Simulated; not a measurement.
# Geometry relaxation of BeSe

BeSe (F-43m, 2 atoms in the cell), computed with DFT PBEsol, scalar-relativistic, plane waves, PAW, no spin polarisation.

The structure derives from an entry of the Crystallography Open Database. It belongs to a series of runs on one base structure; here: relaxed at 2 GPa. Figures and captions count atoms from 1; the log counts them from 0 in places.

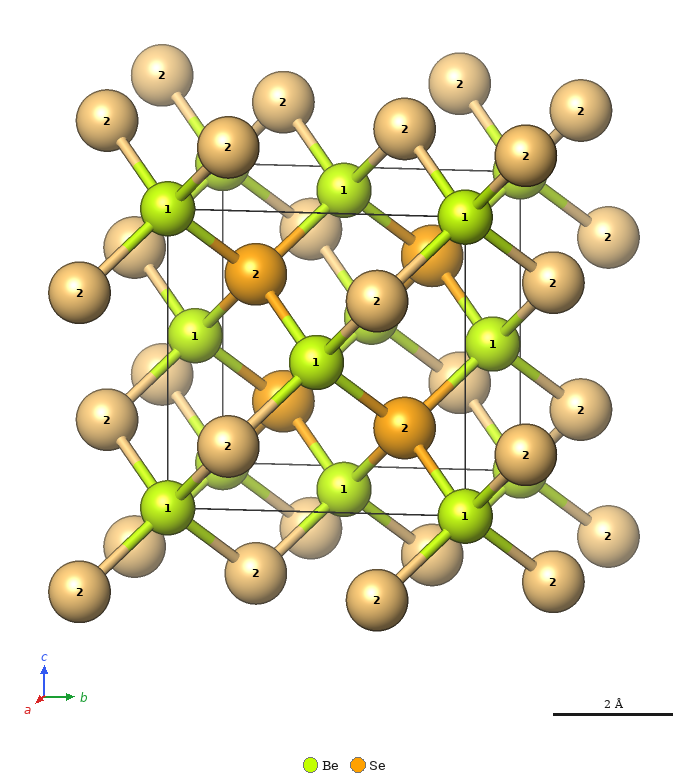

Fig. 1: The starting structure (ball-and-stick view of the cell 4 times as large as that of the calculation, set on its symmetry axes, seen slightly off an axis; neighbours outside the cell are drawn fainter; atoms are numbered from 1 in the order of the input).

Results in brief:

```csv
quantity,value
outcome,converged
space group (tolerance 0.01 Å),F-43m (216)
electrons treated,18
free energy,−5516.1573 eV
Fermi energy,7.330 eV
gap on the k-point mesh,2.41 eV
pressure,2.01 GPa
final volume,32.92 Å³
largest force (length of the vector) at the end,under 0.001 eV/Å
final cell,"a = 3.598 Å, b = 3.598 Å, c = 3.598 Å, α = 60.00°, β = 60.00°, γ = 60.00°"
hardware,"1 thread of an Arm (aarch64) CPU, shared host"
wall time,16 s
peak memory,0.31 GiB
```

Input file:
```yaml
crystal:
  lattice:
    - [0.0, 2.5643463182, 2.5643463182]
    - [2.5643463182, 0.0, 2.5643463182]
    - [2.5643463182, 2.5643463182, 0.0]
  atoms:
    - { symbol: Be, position: [0.0, 0.0, 0.0] }
    - { symbol: Se, position: [0.75, 0.75, 0.75] }
basis:
  ecutwfc: 420
kpoints:
  mp_grid: { grid: [10, 10, 10] }
hamiltonian:
  xc: pbesol
scf:
  occupations: { method: fixed }
output:
  forces: true
  stress: true
  eigenvalues: true
  write_density: true
  write_potential: true
  elf: true
  volumetric_format: npy
relax:
  adjacent_minimum: "off"
  f_tol: 0.001
  max_steps: 60
  cell: { stress_tol: 0.02, p_target: 2.0 }
```

Launch command:
```bash
dft run input.yaml --threads 1 --pin off --max-ram 1228MiB --backend cpu --events-out ev --progress --plain --runs-dir out
```

What the program printed:
```
Engine: dft, aarch64-unknown-linux-gnu
Pseudopotentials: kind: paw
Pseudopotential: Be, paw, valence charge 2, recommended cutoff 420 eV (normal), Be.paw
Pseudopotential: Se, paw, valence charge 16, recommended cutoff 420 eV (normal), Se.paw
Functional definition: PBEsol
  exchange = pbesol_x
  correlation = pbesol_c
Crystal: 2 atoms, lattice volume = 33.726 Å³
Basis set: ecut = 420 eV, 645 PW (Γ), exchange–correlation on 50×50×50 points (8 copies of the dense FFT grid, shifted against one another)
Bands: 13, of which v1, the nominal top of the filled ones, is band 9 counted from 1 (8 counted from 0)
Symmetry: 24 space group operations
Space group: F-43m (ITA 216), of the structure as read, at distance tolerance 3.2e-5 Å
k-points: 47 of 1000 (time reversal used)
Non-local potential: Be, projectors of the file, l = 0: 2, l = 1: 2, l = 2: 1
Non-local potential: Se, projectors of the file, l = 0: 2, l = 1: 2, l = 2: 3, l = 3: 1
PAW form: soft (Blöchl's): semilocal exchange-correlation on the pseudo side does not see the compensation charge
PAW frozen core: Be, regenerated for the run's functional, and the local potential with it (the file was generated under x = pbe(κ = 0.804, μ = 0.2195149727645171), c = pbe(β = 0.06672455060314922))
PAW frozen core: Se, regenerated for the run's functional, and the local potential with it (the file was generated under x = pbe(κ = 0.804, μ = 0.2195149727645171), c = pbe(β = 0.06672455060314922))
PAW one-centre angular grid: Be, 110 points (default); XC on 64 Gauss nodes
PAW one-centre angular grid: Se, 590 points (default); XC on 64 Gauss nodes
Initial density: superposition of atomic densities (neutral atoms: chi_scale 0, normalization atom), corrected by the library's trained network
Initial wavefunctions: pseudopotential atomic-orbital guess
Functional: x = pbesol(κ = 0.804, μ = 0.12345679012345678), c = pbesol(β = 0.046)
SCF iter   1: F=—  HF=-5516.162902 eV  |F-HF|=—  |Δ(HF+E_count)|=         —  Δρ=1.98e-3  dr2=1.87e-3  ethr=1.77e-3  ⟨swp⟩=4.9  Hψ=3212  notcnv=0  defer=82
preconditioner: auto → none  [insulator: Δε(μ)=2.455 eV  Ē_g=12.145 eV  n_scr=14 (ndim 8)  ℏωp=18.1 eV  f_vac=0.010  ε∞_Penn≈3.2]
SCF iter   2: F=—  HF=-5516.162217 eV  |F-HF|=—  |Δ(HF+E_count)|=   6.85e-4  Δρ=8.22e-4  dr2=2.63e-4  ethr=1.04e-5  ⟨swp⟩=2.9  Hψ=1479  notcnv=0  defer=87
SCF iter   3: F=—  HF=-5516.162217 eV  |F-HF|=—  |Δ(HF+E_count)|=   3.37e-8  Δρ=2.15e-4  dr2=9.26e-6  ethr=1.46e-6  ⟨swp⟩=2.0  Hψ=895  notcnv=0  defer=87
SCF iter   4: F=—  HF=-5516.162245 eV  |F-HF|=—  |Δ(HF+E_count)|=   2.79e-5  Δρ=6.82e-5  dr2=2.55e-6  ethr=5.15e-8  ⟨swp⟩=2.0  Hψ=1033  notcnv=0
iter 5 did not close the SCF: its close was put off for the readings that it lacked (scf_convergence_deferred on its scf_iter line)
SCF iter   5: F=-5516.162244 eV  HF=-5516.162244 eV  |F-HF|=1.48e-8  |Δ(HF+E_count)|=   1.06e-6  Δρ=1.69e-5  dr2=5.52e-8  ethr=1.42e-8  ⟨swp⟩=2.1  Hψ=1022  notcnv=0
SCF iter   6: F=-5516.162244 eV  HF=-5516.162244 eV  |F-HF|=1.74e-9  |Δ(HF+E_count)|=   2.86e-8  Δρ=1.59e-6  dr2=1.10e-9  ethr=3.06e-10  ⟨swp⟩=6.9  Hψ=4343  notcnv=0
SCF 1 converged in 6 iterations: F = -5516.162244 eV  dr2 = 1.10e-9
  greatest PAW one-centre occupation: 1.000 electrons in one spin orbital (limit 2), on the Se atom at site 1 (counted from 0), in its partial waves of l = 2
relax step   1: F+E_penalty+E_count = -5516.16224406 eV  Δ(F+E_penalty+E_count) = +0.000e0 eV  max|allowed force component| = 1.723e-16 eV/Å  Δτ_max = 0.0000 Å  P = +0.007 GPa  Ω = 33.726 Å³  (6 SCF iters, dr2 threshold 1.00e-7 eV, accepted)
Crystal: 2 atoms, lattice volume = 33.058 Å³
Initial density: handed on by an earlier stage of this run
Initial wavefunctions: those handed on with the density
iter 1 solved again at ethr=5.88e-6 eV; its pass at ethr=3.10e-3 eV (dr2=1.06e-3 eV) is discarded
SCF iter   1: F=—  HF=-5516.159218 eV  |F-HF|=—  |Δ(HF+E_count)|=         —  Δρ=1.42e-3  dr2=1.05e-3  ethr=5.88e-6  ⟨swp⟩=2.0  Hψ=3414  notcnv=0  defer=77
preconditioner: auto → none  [insulator: Δε(μ)=2.420 eV  Ē_g=12.270 eV  n_scr=8 (ndim 8)  ℏωp=18.3 eV  f_vac=0.005  ε∞_Penn≈3.2]
SCF iter   2: F=—  HF=-5516.158889 eV  |F-HF|=—  |Δ(HF+E_count)|=   3.29e-4  Δρ=4.53e-4  dr2=1.08e-4  ethr=5.83e-6  ⟨swp⟩=2.2  Hψ=757  notcnv=0  defer=87
SCF iter   3: F=—  HF=-5516.158890 eV  |F-HF|=—  |Δ(HF+E_count)|=   6.82e-7  Δρ=8.89e-5  dr2=2.49e-6  ethr=5.98e-7  ⟨swp⟩=2.0  Hψ=790  notcnv=0  defer=1
SCF iter   4: F=—  HF=-5516.158890 eV  |F-HF|=—  |Δ(HF+E_count)|=   1.46e-7  Δρ=2.81e-5  dr2=2.22e-7  ethr=1.11e-9  ⟨swp⟩=10.1  Hψ=5691  notcnv=0
SCF iter   5: F=-5516.158890 eV  HF=-5516.158890 eV  |F-HF|=1.10e-8  |Δ(HF+E_count)|=   9.52e-8  Δρ=7.69e-6  dr2=1.23e-8  ethr=1.11e-9  ⟨swp⟩=7.6  Hψ=3520  notcnv=0
SCF 2 converged in 5 iterations: F = -5516.158890 eV  dr2 = 1.23e-8
relax step   2: F+E_penalty+E_count = -5516.15888980 eV  Δ(F+E_penalty+E_count) = +3.354e-3 eV  max|allowed force component| = 7.517e-17 eV/Å  Δτ_max = 0.0000 Å  P = +1.660 GPa  Ω = 33.058 Å³  energy of the carried Pulay correction = +6.109e-5 eV  (5 SCF iters, dr2 threshold 2.00e-7 eV, accepted)
Crystal: 2 atoms, lattice volume = 32.925 Å³
iter 1 solved again at ethr=2.51e-7 eV; its pass at ethr=3.10e-3 eV (dr2=4.52e-5 eV) is discarded
SCF iter   1: F=—  HF=-5516.157359 eV  |F-HF|=—  |Δ(HF+E_count)|=         —  Δρ=2.93e-4  dr2=4.48e-5  ethr=2.51e-7  ⟨swp⟩=2.1  Hψ=3290  notcnv=0
preconditioner: auto → none  [insulator: Δε(μ)=2.412 eV  Ē_g=12.298 eV  n_scr=8 (ndim 8)  ℏωp=18.3 eV  f_vac=0.005  ε∞_Penn≈3.2]
SCF iter   2: F=—  HF=-5516.157370 eV  |F-HF|=—  |Δ(HF+E_count)|=   1.13e-5  Δρ=9.44e-5  dr2=4.67e-6  ethr=2.49e-7  ⟨swp⟩=1.4  Hψ=661  notcnv=0  defer=3
SCF iter   3: F=-5516.157369 eV  HF=-5516.157369 eV  |F-HF|=3.92e-8  |Δ(HF+E_count)|=   9.27e-7  Δρ=1.93e-5  dr2=1.14e-7  ethr=1.11e-9  ⟨swp⟩=7.6  Hψ=4519  notcnv=0
SCF 3 converged in 3 iterations: F = -5516.157369 eV  dr2 = 1.14e-7
relax step   3: F+E_penalty+E_count = -5516.15736908 eV  Δ(F+E_penalty+E_count) = +1.521e-3 eV  max|allowed force component| = 6.679e-17 eV/Å  Δτ_max = 0.0000 Å  P = +2.011 GPa  Ω = 32.925 Å³  energy of the carried Pulay correction = +7.350e-5 eV  (3 SCF iters, dr2 threshold 2.00e-7 eV, accepted)
Initial wavefunctions: pseudopotential atomic-orbital guess (no wavefunctions were taken with the density)
iter 1 solved again at ethr=2.37e-7 eV; its pass at ethr=3.10e-3 eV (dr2=4.27e-5 eV) is discarded
SCF iter   1: F=—  HF=-5516.157272 eV  |F-HF|=—  |Δ(HF+E_count)|=         —  Δρ=2.50e-5  dr2=1.38e-7  ethr=2.37e-7  ⟨swp⟩=2.1  Hψ=4638  notcnv=0  defer=84
preconditioner: auto → none  [insulator: Δε(μ)=2.412 eV  Ē_g=12.299 eV  n_scr=8 (ndim 8)  ℏωp=18.3 eV  f_vac=0.005  ε∞_Penn≈3.2]
SCF iter   2: F=—  HF=-5516.157297 eV  |F-HF|=—  |Δ(HF+E_count)|=   2.55e-5  Δρ=1.14e-5  dr2=2.35e-8  ethr=7.66e-10  ⟨swp⟩=2.0  Hψ=811  notcnv=0  defer=66
SCF iter   3: F=—  HF=-5516.157297 eV  |F-HF|=—  |Δ(HF+E_count)|=   1.82e-8  Δρ=3.14e-6  dr2=2.39e-9  ethr=1.31e-10  ⟨swp⟩=2.8  Hψ=1040  notcnv=0  defer=66
SCF iter   4: F=—  HF=-5516.157297 eV  |F-HF|=—  |Δ(HF+E_count)|=  5.18e-10  Δρ=3.12e-7  dr2=2.69e-11  ethr=1.33e-11  ⟨swp⟩=2.7  Hψ=1014  notcnv=0  defer=66
SCF iter   5: F=-5516.157297 eV  HF=-5516.157297 eV  |F-HF|=1.82e-12  |Δ(HF+E_count)|=  2.64e-11  Δρ=9.77e-8  dr2=1.35e-12  ethr=1.00e-12  ⟨swp⟩=7.0  Hψ=3336  notcnv=0
SCF 4 converged in 5 iterations: F = -5516.157297 eV  dr2 = 1.35e-12
relax step   4: F+E_penalty+E_count = -5516.15729732 eV  Δ(F+E_penalty+E_count) = +7.176e-5 eV  max|allowed force component| = 7.893e-17 eV/Å  Δτ_max = 0.0000 Å  P = +2.010 GPa  Ω = 32.925 Å³  stress off target by 1.01e-2 GPa  SCF on the basis re-selected at this cell (its energy is not comparable with the rows above)  (5 SCF iters)
```

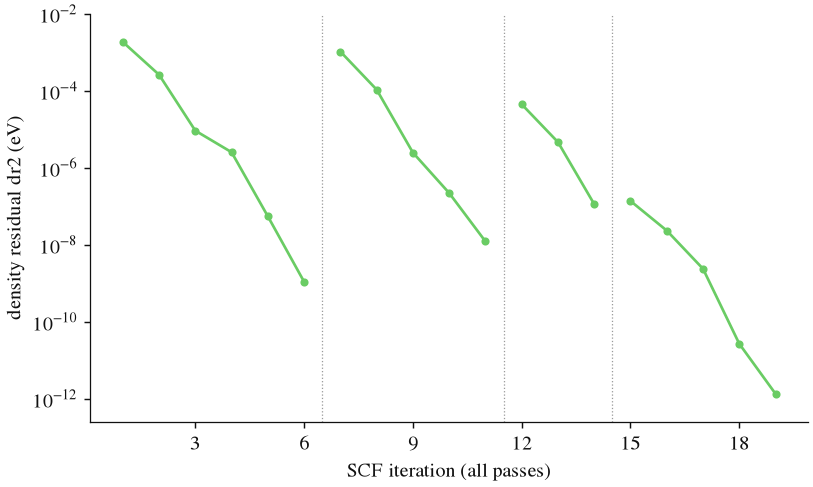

Fig. 2: Convergence of the self-consistent field: density residual dr2 against the SCF iteration. The dotted lines part the SCF passes of the relaxation: geometry steps, rejected trials and re-solves on a re-selected basis. The passes take 6, 5, 3 and 5 iterations.

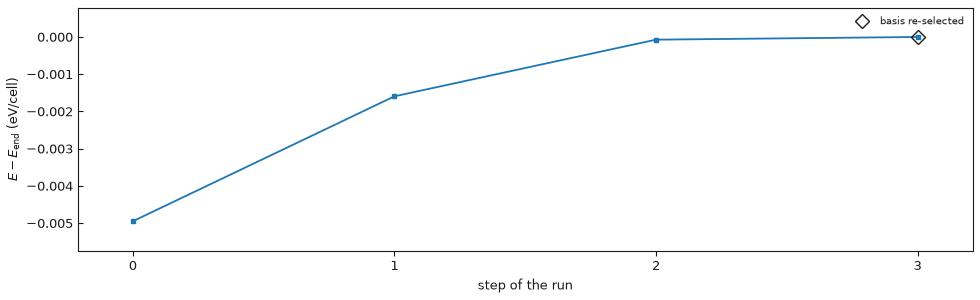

Fig. 3: Progress of the relaxation, step by step (the first geometry is step 0 here and step 1 in the log).

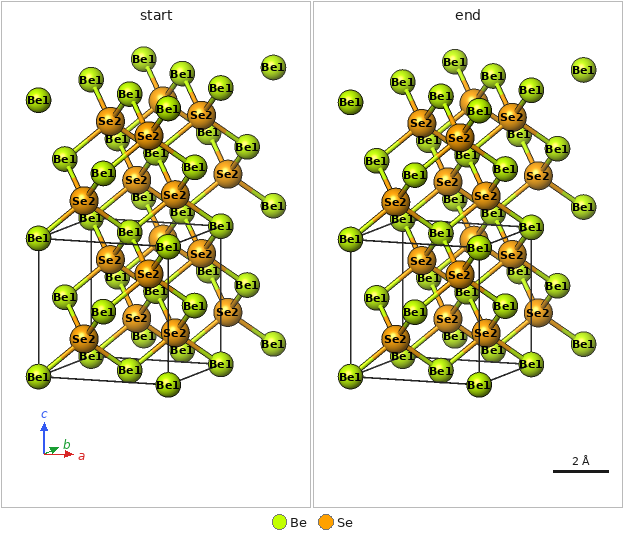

Fig. 4: Before (left) and after (right) the relaxation, at one scale (ball-and-stick view of the cell 4 times as large as that of the calculation, set on its symmetry axes, repeated 1 × 2 × 2, seen slightly off an axis). The energy rises by 4.9 meV per cell of the calculation in 2 geometry steps. With the target pressure of 2 GPa, the enthalpy E + pV changes by −5.1 meV per cell of the calculation. All forces vanish by symmetry, so only the cell relaxes. The pressure goes from 0.01 to 2.01 GPa. No atom moves by more than 0.005 Å relative to the cell. The volume changes by −2.4 %, with a = b = c 5.129 → 5.088 Å (−0.8 %). Distances before and after: Be1–Se2 2.221 → 2.203 Å. The space group stays F-43m (No. 216). A last SCF at the same geometry on a re-selected plane-wave basis shifts the energy by +0.1 meV per cell of the calculation. (Atoms are counted from 1 in the order of the input.)

```
basis re-selected at this cell: Δ(F+E_penalty+E_count) = +7.176e-5 eV, ΔP = -0.001 GPa vs the last step (what re-selecting the basis moved, of the pressure what is left beyond the Pulay correction that the steps carried, after the strain that the cell walked since its last selection, with what the two solves' SCF thresholds leave and, on support functions, any second-order correction that the steps lacked; it is no measure of the basis error at this ecutwfc). This SCF's stress stands 1.01e-2 GPa from its target on what of the cell is left free (relax.cell.stress_tol is 2.00e-2 GPa) and its largest allowed force component is 7.89e-17 eV/Å (relax.f_tol is 1.00e-3 eV/Å): within both
SCF converged after 5 iterations
Free energy (F): -5516.157297 eV
Harris-Foulkes:  -5516.157297 eV  (|F-HF|=1.82e-12)
Internal energy: -5516.157297 eV  (E = F + TS)
E sigma→0 (E₀):  -5516.157297 eV
Fermi energy:    7.330459 eV
--- Per-component energies (eV) ---
  E_band       = -379.173573
  E_kinetic    = 140.156102
  E_local      = -2493.418916  (includes V_loc(G=0)·N_el)
  E_nonlocal   = -588.905801
  E_hartree    = 1232.521519
  E_xc         = -123.485746
  E_vxc        = -119.672032  (∫ρ·V_xc dr)
  E_paw        = -1924.490637  (= ΣΔE_a)
  E_vpaw       = 217.624622  (= ΣTr[D̂ρ^β])
  E_aug_tail   = -0.000568  (compensation charges beyond the density's cutoff)
  E_ewald      = -1759.551233
  E_core_change = 1.017982  (= ΣΔE_core)
  E_smearing   = -0.000000  (= −TS)
  E_closure    = 0.000000  (closes the sum)
  Σ components = -5516.157297   (vs F -5516.157297, Δ=0.00e0)
--- Forces (eV/Å), atoms counted from 1 ---
  atom   1  Be     0.00000000     0.00000000     0.00000000
  atom   2  Se     0.00000000     0.00000000     0.00000000
  max |Σ_I F_I| component: 1.75e-16 eV/Å
--- Stress (GPa, compression-positive) ---
        2.010102       0.000000      -0.000000
        0.000000       2.010102       0.000000
       -0.000000       0.000000       2.010102
  P = ⅓ Tr σ = 2.0101 GPa (20.101 kbar)
--- Band table (eV; the first three rows and the last of 47) ---
  k-point 0: bands = ["-39.4545", "-39.4545", "-39.4545", "-39.4473", "-39.4473", "-6.7181", "7.3305", "7.3305", "7.3305", "11.7937", "12.3148", "12.3148", "12.3148"]
  k-point 1: bands = ["-39.4544", "-39.4544", "-39.4544", "-39.4473", "-39.4473", "-6.6139", "6.3728", "7.1808", "7.1808", "11.9267", "12.5616", "12.5616", "13.1583"]
  k-point 2: bands = ["-39.4542", "-39.4541", "-39.4541", "-39.4473", "-39.4473", "-6.3178", "4.6365", "6.8473", "6.8473", "11.8819", "13.0541", "13.0541", "14.9492"]
  k-point 46: bands = ["-39.4540", "-39.4533", "-39.4525", "-39.4476", "-39.4468", "-4.7558", "2.6288", "3.5035", "3.8948", "12.5517", "13.8756", "15.4449", "16.3593"]
--- Relaxed structure (3 steps of the walk, 3 accepted, 1 SCFs on fresh bases) ---
  F+E_penalty+E_count = -5516.15729732 eV   max|allowed force component| = 7.893e-17 eV/Å   (the final SCF, on the basis selected at the relaxed cell)
  cell:  # Å, volume = 32.9245 Å³
    - [2.038148813158236e-33, 2.543879748236858, 2.543879748236858]
    - [2.543879748236858, 5.885154697994406e-33, 2.543879748236858]
    - [2.543879748236858, 2.543879748236858, 5.936108418323363e-33]
  atoms:
    - { symbol: Be, position: [8.061958753407869e-34, -5.049970281731956e-34, -1.1441644519028634e-33] }
    - { symbol: Se, position: [0.7499999999999998, 0.7499999999999998, 0.7499999999999998] }
```

Trajectory as extended XYZ (Å, eV, eV/Å), 4 frames, from step=1 to step=4:
```
2
Lattice="0.0000 2.5643 2.5643 2.5643 0.0000 2.5643 2.5643 2.5643 0.0000" Properties=species:S:1:pos:R:3:forces:R:3 step=1 energy=-5516.16224 pressure_GPa=0.01
Be    0.0000    0.0000    0.0000    0.0000   0.0000   0.0000
Se    3.8465    3.8465    3.8465    0.0000   0.0000   0.0000
2
Lattice="0.0000 2.5473 2.5473 2.5473 0.0000 2.5473 2.5473 2.5473 0.0000" Properties=species:S:1:pos:R:3:forces:R:3 step=2 energy=-5516.15889 pressure_GPa=1.66
Be    0.0000    0.0000    0.0000    0.0000   0.0000   0.0000
Se    3.8210    3.8210    3.8210    0.0000   0.0000   0.0000
2
Lattice="0.0000 2.5439 2.5439 2.5439 0.0000 2.5439 2.5439 2.5439 0.0000" Properties=species:S:1:pos:R:3:forces:R:3 step=3 energy=-5516.15737 pressure_GPa=2.01
Be    0.0000    0.0000    0.0000    0.0000   0.0000   0.0000
Se    3.8158    3.8158    3.8158    0.0000   0.0000   0.0000
2
Lattice="0.0000 2.5439 2.5439 2.5439 0.0000 2.5439 2.5439 2.5439 0.0000" Properties=species:S:1:pos:R:3:forces:R:3 step=4 energy=-5516.15730 pressure_GPa=2.01
Be    0.0000    0.0000    0.0000    0.0000   0.0000   0.0000
Se    3.8158    3.8158    3.8158    0.0000   0.0000   0.0000
```

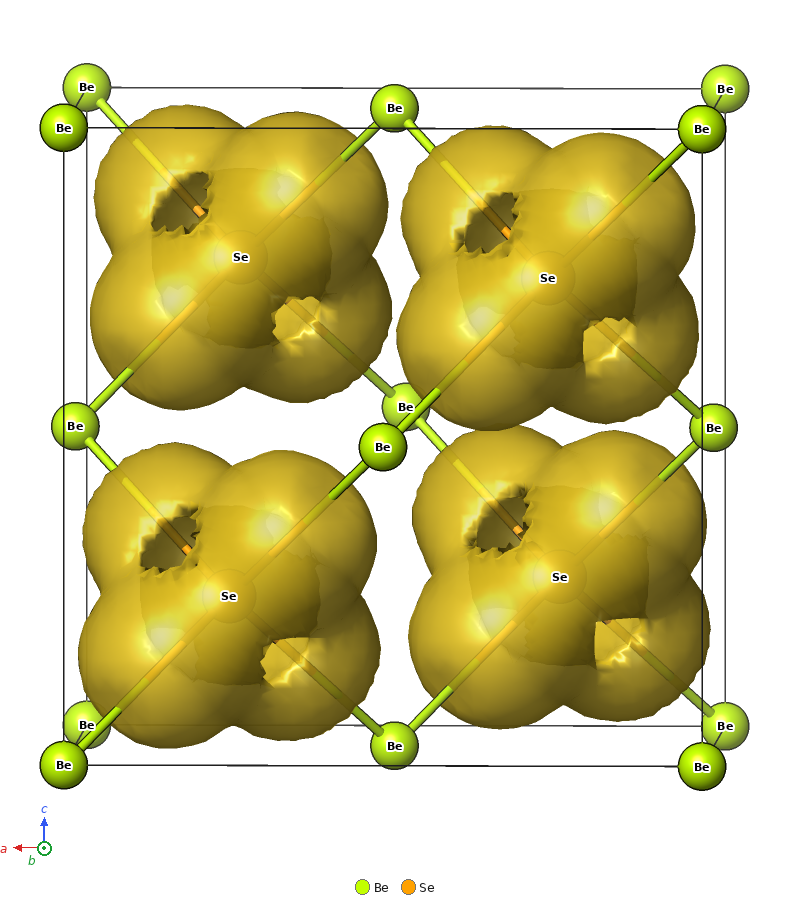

Fig. 5: Isosurface of the ELF at 0.75 (yellow), seen at an oblique angle. Only the valence region is drawn (cores and ρ < 0.01 e/Å³ removed). Sticks mark near contacts. The outline is the cell set on symmetry axes. Profiles from the grid: Be–Se (2.20 Å): the ELF peaks at about 0.90 between the atoms, which marks a shared but strongly polarised pair. In a PAW calculation such maps are meaningful between the atoms, not at the nuclei.

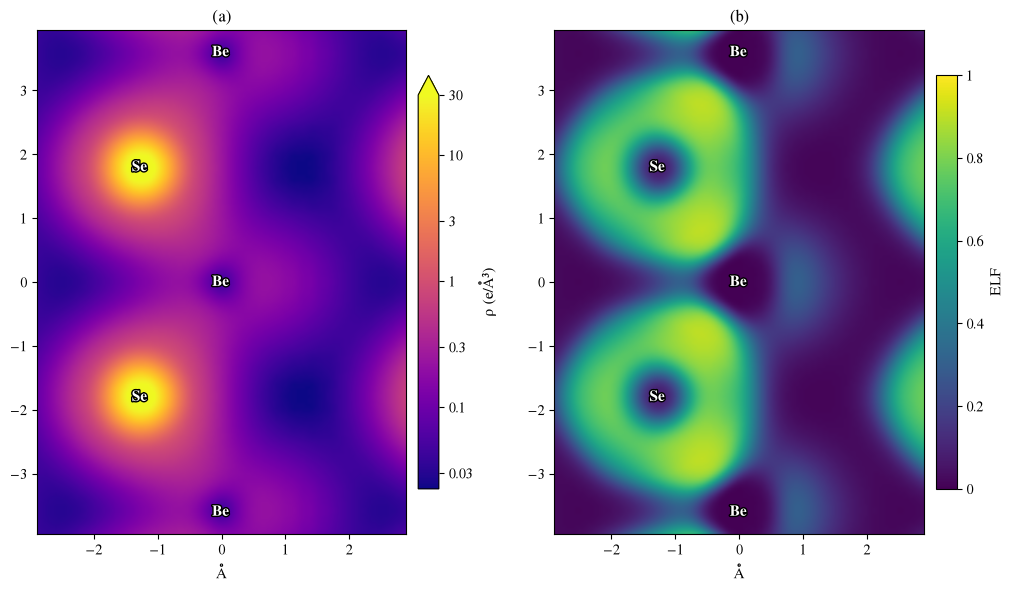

Fig. 6: (a) valence pseudo-density; (b) ELF on the (101) plane of the conventional cell. Atoms in the plane: Be and Se. Be–Se (2.20 Å): ρ at the midpoint is about 0.62 e/Å³; the ELF peaks at about 0.90 between the atoms, which marks a polar covalent bond. Away from the nuclei the density in this plane falls to 0.02 e/Å³ at its lowest.
